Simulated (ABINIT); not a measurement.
CoO: hubbard response calculation (part 2 of 3)

CoO (P1, 4 atoms in the cell); Kohn-Sham DFT of a periodic cell, PBEsol, DFT+U, unnamed-code PAW PBE default generated set, frozen core, spin-polarised (ABINIT 10.8.3); cutoff 380.96 eV, 5×5×3 k-mesh, fermi-dirac of 0.05 eV, collinear spins. The structure derives from an entry of the Crystallography Open Database. Some settings of this run were made unusual or wrong on purpose.

Geometry of the input (Å; fractional positions):
```
0.0000  -2.1315  -2.1315
-2.1315  0.0000  -2.1315
2.1315  2.1315  -4.2630
Co 0.4963  0.4668  0.5274
Co 0.9963  0.9668  0.0274
O  0.7537  0.7832  0.7226
O  0.2537  0.2832  0.2226
```

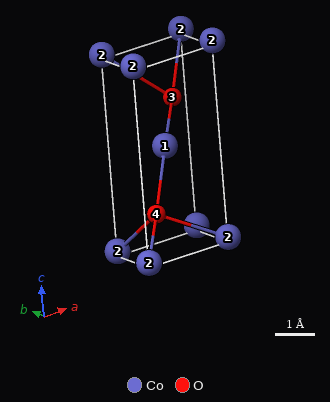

*The structure as given in the input (ball-and-stick view of the cell of the calculation, seen slightly off an axis; atoms are numbered from 1 in the order of the input). An atom can appear more than once, as a periodic image.*

**Output, continued**
```
--- !ResultsGS
iteration_state: {dtset: 1, }
comment   : Summary of ground state results
lattice_vectors:
- [  0.0000000,  -4.0279512,  -4.0279512, ]
- [ -4.0279512,   0.0000000,  -4.0279512, ]
- [  4.0279512,   4.0279512,  -8.0559025, ]
lattice_lengths: [   5.69638,    5.69638,    9.86643, ]
lattice_angles: [ 73.221,  73.221,  60.000, ] # degrees, (23, 13, 12)
lattice_volume:   2.6140423E+02
convergence: {deltae:  2.351E-06, res2:  3.949E-04, residm:  4.512E-06, diffor: null, }
etotal    :  -3.24752258E+02
entropy   :   0.00000000E+00
fermie    :   3.02754549E-01
cartesian_stress_tensor: # hartree/bohr^3
- [ -2.07448154E-05,   1.09418386E-04,  -7.22797221E-05, ]
- [  1.09418386E-04,   4.55257033E-04,  -3.18227265E-05, ]
- [ -7.22797221E-05,  -3.18227265E-05,   5.26207570E-04, ]
pressure_GPa:  -9.4218E+00
xred      :
- [  4.9632E-01,   4.6678E-01,   5.2736E-01, Co]
- [  9.9632E-01,   9.6678E-01,   2.7365E-02, Co]
- [  7.5368E-01,   7.8322E-01,   7.2264E-01,  O]
- [  2.5368E-01,   2.8322E-01,   2.2264E-01,  O]
cartesian_forces: # hartree/bohr
- [ -1.55085510E-02,   7.65032570E-04,  -1.08088166E-03, ]
- [ -1.65029838E-02,   5.51989784E-04,  -1.06614081E-03, ]
- [  1.59720856E-02,  -3.07078898E-04,   6.20439599E-04, ]
- [  1.60394493E-02,  -1.00994346E-03,   1.52658286E-03, ]
force_length_stats: {min:   1.55649843E-02, max:   1.65465955E-02, mean:   1.60605540E-02, }
...

 Integrated electronic and magnetization densities in atomic spheres:
 ------------------------------------------------------------------------------------------------------------
 Radius=ratsph(iatom), smearing ratsm=  0.0000. Diff(up-dn)=approximate z local magnetic moment.
    Atom    Radius    up_density   dn_density  Total(up+dn)  Diff(up-dn)
    1 Co   2.62861     9.735725     7.190647     16.926372     2.545078
    2 Co   2.62861     9.740301     7.181234     16.921536     2.559067
    3  O   1.79524     3.018405     2.673867      5.692273     0.344538
    4  O   1.79524     3.018458     2.674582      5.693040     0.343876
 ------------------------------------------------------------------------------------------------------------
  Sum:                25.512890    19.720331     45.233221     5.792559
 Total magnetization (from the atomic spheres):                5.792559
 Total magnetization (exact up - dn):                          5.776622

 ---------- DFT+U DATA ---------------------------------------------------

 ====== For Atom     1, occupations for correlated orbitals. lpawu =   2

 Atom   1. Occ. for lpawu and for spin  1 =   4.83439
 Atom   1. Occ. for lpawu and for spin  2 =   2.37989
 => On atom   1,  local Mag. for lpawu is       -2.454501

 == Occupation matrix for correlated orbitals:

 Occupation matrix for spin  1
     0.96875    0.00018   -0.00122   -0.00001   -0.00014
     0.00018    0.96717   -0.00040   -0.00021    0.00067
    -0.00122   -0.00040    0.97329   -0.00036    0.00516
    -0.00001   -0.00021   -0.00036    0.96880   -0.00093
    -0.00014    0.00067    0.00516   -0.00093    0.95637

 Occupation matrix for spin  2
     0.63481    0.00832   -0.02648    0.01508    0.00119
     0.00832    0.61358    0.00123   -0.02021    0.00428
    -0.02648    0.00123    0.25222   -0.00105   -0.00666
     0.01508   -0.02021   -0.00105    0.61735   -0.00916
     0.00119    0.00428   -0.00666   -0.00916    0.26192

 ====== For Atom     2, occupations for correlated orbitals. lpawu =   2

 Atom   2. Occ. for lpawu and for spin  1 =   4.83513
 Atom   2. Occ. for lpawu and for spin  2 =   2.36757
 => On atom   2,  local Mag. for lpawu is       -2.467555

 == Occupation matrix for correlated orbitals:

 Occupation matrix for spin  1
     0.96881    0.00016   -0.00119   -0.00002   -0.00013
     0.00016    0.96725   -0.00039   -0.00020    0.00065
    -0.00119   -0.00039    0.97338   -0.00034    0.00503
    -0.00002   -0.00020   -0.00034    0.96886   -0.00091
    -0.00013    0.00065    0.00503   -0.00091    0.95683

 Occupation matrix for spin  2
     0.63147    0.00998   -0.02697    0.01643    0.00099
     0.00998    0.60957    0.00080   -0.02168    0.00437
    -0.02697    0.00080    0.25208   -0.00178   -0.00656
     0.01643   -0.02168   -0.00178    0.61325   -0.00943
     0.00099    0.00437   -0.00656   -0.00943    0.26120

 ---------- calculate U, (J) start ----------

 All pawujat  ok and equal to   1
 macro_uj=1 and nspden=2: standard determination of Hubbard U-parameter

*********************************************************************
************************  Linear Response U  ************************

 Info printed for perturbed atom:    1

  Perturbations           Occupations
 --------------- -----------------------------
    alpha [eV]     Unscreened      Screened
 --------------- -----------------------------
   0.0000000000   7.2017835462   7.2017835462
  -0.1000000000   7.2752756965   7.2156352498

                    Scalar response functions:
                    Chi0 [eV^-1]:     -1.63316
                    Chi [eV^-1]:      -0.13852

 The scalar U from the two-point regression scheme is   6.60702 eV.
*********************************************************************
*********************************************************************
Note: For more reliable linear regressions of the response
matrices, it is advised that you have more than two points.
See the LRUJ protocol for more information.

 URES      ii    nat       r_max    U(J)[eV]   U_ASA[eV]   U_inf[eV]
 URES       1      2     5.69640     3.08506     2.99025     2.85990
 URES       2     16    11.39280     6.12883     5.94049     5.68152
 URES       3     54    17.08910     6.44028     6.24236     5.97023
 URES       4    128    22.78550     6.51286     6.31271     6.03751
 URES       5    250    28.48190     6.53601     6.33515     6.05897

 ---------- calculate U, (J) end --------------

================================================================================

 ----iterations are completed or convergence reached----

 Mean square residual over all n,k,spin=   10.398E-08; max=  45.115E-07
 reduced coordinates (array xred) for    4 atoms
       0.496319500000      0.466778000000      0.527364720000
       0.996319500000      0.966778000000      0.027364720000
       0.753680500000      0.783222000000      0.722635280000
       0.253680500000      0.283222000000      0.222635280000
 rms dE/dt=  5.0272E-02; max dE/dt=  7.0772E-02; dE/dt below (all hartree)
    1      -0.001252271095     -0.066805016507      0.050958003702
    2      -0.002051021623     -0.070751167875      0.055940407297
    3       0.001282155242      0.066850291609     -0.057820374557
    4       0.002100951955      0.070771530253     -0.047960806411

 cartesian coordinates (angstrom) at end:
    1      0.12914059359111     0.06617288638445    -4.30099811967753
    2     -2.00235940494178    -2.06532711214844    -4.30099811965107
    3     -0.12914059359111    -0.06617288638445    -6.35650187305306
    4     -0.12914059359111    -0.06617288638445    -2.09350187596082

 cartesian forces (hartree/bohr) at end:
    1     -0.01550855103229     0.00076503256994    -0.00108088165566
    2     -0.01650298382452     0.00055198978399    -0.00106614080571
    3      0.01597208556977    -0.00030707889818     0.00062043959906
    4      0.01603944928703    -0.00100994345575     0.00152658286232
 frms,max,avg= 9.2747852E-03 1.6502984E-02  -1.552E-05 -1.464E-05  1.959E-05 h/b

 cartesian forces (eV/Angstrom) at end:
    1     -0.79748175818303     0.03933955645965    -0.05558116946910
    2     -0.84861754836043     0.02838445593804    -0.05482316448788
    3      0.82131766246332    -0.01579063183364     0.03190428694925
    4      0.82478164408014    -0.05193338056404     0.07850004700773
 frms,max,avg= 4.7692863E-01 8.4861755E-01  -7.980E-04 -7.528E-04  1.007E-03 e/A
 length scales=  1.000000000000  1.000000000000  1.000000000000 bohr
              =  0.529177210544  0.529177210544  0.529177210544 angstroms
 Fermi (or HOMO) energy (hartree) =   0.30275   Average Vxc (hartree)=  -0.45786
 Magnetization (Bohr magneton)=  5.77662290E+00
 Total spin up =  2.58883114E+01   Total spin down =  2.01116886E+01
 Eigenvalues (hartree) for nkpt=  38  k points, SPIN UP:
 kpt#   1, nband= 29, wtk=  0.01333, kpt=  0.0000  0.0000  0.0000 (reduced coord)
  -3.24519   -3.24026   -1.90169   -1.90074   -1.89921   -1.89675   -1.89579   -1.89433
  -0.44846   -0.40442   -0.00422    0.06682    0.07384    0.11757    0.13257    0.13872
   0.18750    0.18808    0.21443    0.21667    0.23100    0.23562    0.23628    0.24933
   0.30511    0.31204    0.32643    0.48678    0.61948
      occupation numbers for kpt#   1
   1.00000    1.00000    1.00000    1.00000    1.00000    1.00000    1.00000    1.00000
   1.00000    1.00000    1.00000    1.00000    1.00000    1.00000    1.00000    1.00000
   1.00000    1.00000    1.00000    1.00000    1.00000    1.00000    1.00000    1.00000
   0.21715    0.00635    0.00000    0.00000    0.00000
 prteigrs : prtvol=0 or 1, do not print more k-points.

 Eigenvalues (hartree) for nkpt=  38  k points, SPIN DOWN:
 kpt#   1, nband= 29, wtk=  0.01333, kpt=  0.0000  0.0000  0.0000 (reduced coord)
  -3.13713   -3.13292   -1.79592   -1.79497   -1.79386   -1.79165   -1.79100   -1.78986
  -0.42832   -0.38265    0.01838    0.11269    0.12095    0.16245    0.17309    0.17779
   0.26241    0.27793    0.29540    0.29649    0.30149    0.31413    0.31416    0.33297
   0.35098    0.39256    0.39976    0.50234    0.65134
      occupation numbers for kpt#   1
   1.00000    1.00000    1.00000    1.00000    1.00000    1.00000    1.00000    1.00000
   1.00000    1.00000    1.00000    1.00000    1.00000    1.00000    1.00000    1.00000
   1.00000    1.00000    0.98206    0.96792    0.66555    0.00205    0.00202    0.00000
   0.00000    0.00000    0.00000    0.00000    0.00000
 prteigrs : prtvol=0 or 1, do not print more k-points.

--- !EnergyTerms
iteration_state     : {dtset: 1, }
comment             : Components of total free energy in Hartree
kinetic             :  4.54655108573279E+01
hartree             :  1.04517574972607E+02
xc                  : -1.66518798870917E+01
Ewald energy        : -2.11513704244817E+02
psp_core            :  9.32693598472722E+00
local_psp           : -2.63778663098946E+02
PAW spherical_terms :  7.91051485193059E+00
internal            : -3.24723710564262E+02
'-kT*entropy'       : -2.07118520773999E-03
total_energy        : -3.24725781749470E+02
total_energy_eV     : -8.83623867121296E+03
...

--- !EnergyTermsDC
iteration_state     : {dtset: 1, }
comment             : '"Double-counting" decomposition of free energy'
band_energy         : -3.19890808405274E+01
Ewald energy        : -2.11513704244817E+02
psp_core            :  9.32693598472722E+00
xc_dc               : -9.96574876670884E+01
PAW spherical_terms :  9.08315040396639E+00
internal            : -3.24750186363740E+02
'-kT*entropy'       : -2.07118520773999E-03
total_energy_dc     : -3.24752257548947E+02
total_energy_dc_eV  : -8.83695911441871E+03
...

--- !EnergyTermsWithPAWCore
iteration_state     : {dtset: 1, }
comment             : 'Components of total free energy, including PAW core contributions'
Total energy        : -2.91254052627331E+03
Total energy DC     : -2.91256700207278E+03
Total energy (eV)   : -7.92542652174957E+04
Total energy DC (eV): -7.92549856607015E+04
...

 Cartesian components of stress tensor (hartree/bohr^3)
  sigma(1 1)= -2.07448154E-05  sigma(3 2)= -3.18227265E-05
  sigma(2 2)=  4.55257033E-04  sigma(3 1)= -7.22797221E-05
  sigma(3 3)=  5.26207570E-04  sigma(2 1)=  1.09418386E-04

-Cartesian components of stress tensor (GPa)         [Pressure= -9.4218E+00 GPa]
- sigma(1 1)= -6.10333541E-01  sigma(3 2)= -9.36256939E-01
- sigma(2 2)=  1.33941243E+01  sigma(3 1)= -2.12654284E+00
- sigma(3 3)=  1.54815612E+01  sigma(2 1)=  3.21920005E+00

================================================================================
== DATASET  2 ==================================================================

--- !DatasetInfo
iteration_state: {dtset: 2, }
dimensions: {natom: 4, nkpt: 38, mband: 29, nsppol: 2, nspinor: 1, nspden: 2, mpw: 660, }
cutoff_energies: {ecut:  14.0, pawecutdg:  28.0, }
electrons: {nelect:   4.60000000E+01, charge:   0.00000000E+00, occopt:   3.00000000E+00, tsmear:   1.83746611E-03, }
meta: {optdriver: 0, ionmov: 0, optcell: 0, iscf: 17, paral_kgb: 0, }
...

 Real(R)+Recip(G) space primitive vectors, cartesian coordinates (Bohr,Bohr^-1):
 R(1)=  0.0000000 -4.0279512 -4.0279512  G(1)=  0.0620663 -0.1861989 -0.0620663
 R(2)= -4.0279512  0.0000000 -4.0279512  G(2)= -0.1861989  0.0620663 -0.0620663
 R(3)=  4.0279512  4.0279512 -8.0559025  G(3)=  0.0620663  0.0620663 -0.0620663
 Unit cell volume ucvol=  2.6140423E+02 bohr^3
 Angles (23,13,12)=  7.32213451E+01  7.32213451E+01  6.00000000E+01 degrees

 Coarse grid specifications (used for wave-functions):

 getcut: wavevector=  0.0000  0.0000  0.0000  ngfft=  20  20  36
         ecut(hartree)=     14.000   => boxcut(ratio)=   2.08450

 Fine grid specifications (used for densities):

 getcut: wavevector=  0.0000  0.0000  0.0000  ngfft=  30  30  48
         ecut(hartree)=     28.000   => boxcut(ratio)=   2.04238
--------------------------------------------------------------------------------

-inwffil : will read wavefunctions from disk file runi_DS2_WFK

 ******************************************
 DFT+U Method used: FLL
 ******************************************

================================================================================

--- !BeginCycle
iteration_state: {dtset: 2, }
solver: {iscf: 17, nstep: 50, nline: 4, wfoptalg: 10, }
tolerances: {tolvrs: 1.00E-03, }
...
```

Run time: the ABINIT run behind this (4 atoms in its input) took 13 min on one thread of Arm Neoverse V1. The host was shared with other jobs, which can slow a run.
